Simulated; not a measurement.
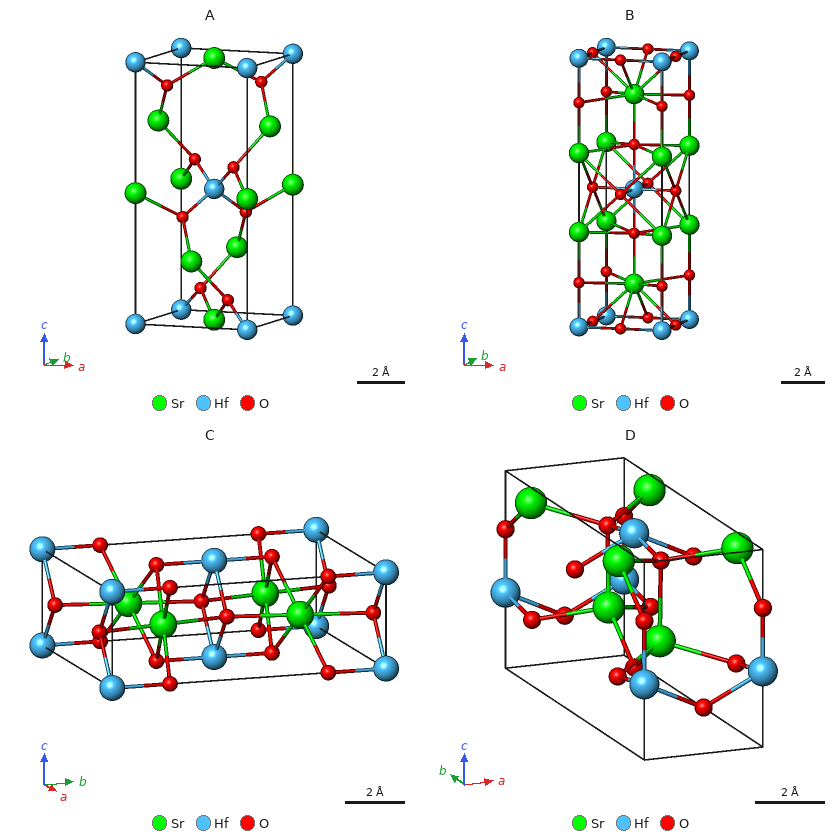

Four structures of Sr2HfO4, each relaxed to rest (conventional cells in solid outline, small ones repeated, each panel with its own scale). Method: DFT, PBEsol, plane waves, PAW, without spin polarisation.

> Give the type and space group of each panel.

A: 14 atoms a cell on a body-centred tetragonal lattice, I-4; B: K₂NiF₄ type, I4/mmm; C: 14 atoms a cell on a base-centred orthorhombic lattice, Cmmm; D: 14 atoms a cell on a body-centred orthorhombic lattice, Imm2.

> Which of these is lowest in energy, and how far above it do the others lie?

B, then C (+74 meV/atom), D (+179 meV/atom) and A (+296 meV/atom), energies at zero smearing.

> Collect the results in a table.

| panel | structure | E − E(lowest) (meV/atom) | volume (Å³/atom) | gap (eV) |
| --- | --- | --- | --- | --- |
| B | I4/mmm | 0 | 15.0 | 3.61 |
| C | Cmmm | 74 | 17.2 | 3.63 |
| D | Imm2 | 179 | 17.2 | 3.16 |
| A | I-4 | 296 | 22.3 | 3.08 |

Some of these may be structure types tried for this composition rather than known phases, and the most stable form need not be among them. Gaps are taken on the k-mesh or band path of each run.

Cost: 4 timed runs behind this (PBEsol relaxation; inputs of 7 to 14 atoms) took 37 s to 6.2 min of wall time each, on 2 threads of AMD EPYC 7R13 (Zen 3), plus one NVIDIA H100 GPU for one of the runs. The hosts were shared with other jobs. The program was a development build.
